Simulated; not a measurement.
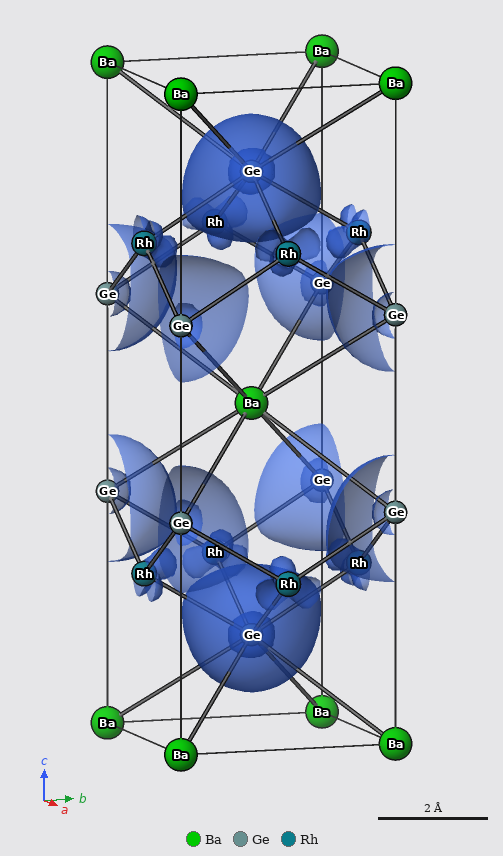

Figure. BaGe2Rh2. Density of the Kohn–Sham states from −10.3 to −8.4 eV about the Fermi level (a separate group of bands), scaled to one electron a cell: blue surface at 0.02 1/Å³, in the conventional cell seen slightly off an axis.

Space group I4/mmm; not relaxed (largest force 0.4 eV/Å). The cell comes from a database of computed structures, not from a measurement.

These are results of an electronic-structure code, DFT PBE, scalar-relativistic, plane waves, PAW, not measurements.

In a PAW calculation such maps are meaningful between the atoms, not at the nuclei.

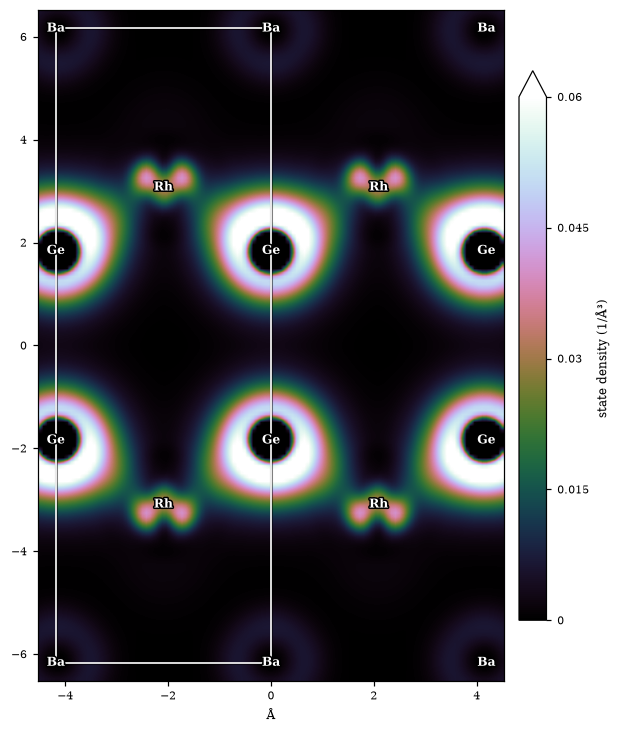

The same field as a map on the (100) plane of the conventional cell.

> Which atoms and orbitals make up these states?

Löwdin projections on the PAW files' atomic orbitals give Ge 4s (65 %), Rh 4d (15 %) and Rh 5s (10 %).
- In space (atomic cells sized by Bader volumes) the density divides as Ge about 70 %, Rh about 25 % and Ba little.
- The group holds 4 electrons when full, in the cell of the calculation (5 atoms).

Timing: of two timed runs behind this (inputs of 5 atoms), the shorter took 60 s of wall time and the longer 82 s, on 2 threads of Arm Neoverse N1. Launch command: `dft run input.yaml --threads 2 --pin off --max-ram 5120MiB --backend cpu --events-out ev --progress --plain --runs-dir out`. The hosts were shared, so the times are rough. The program was a development build.
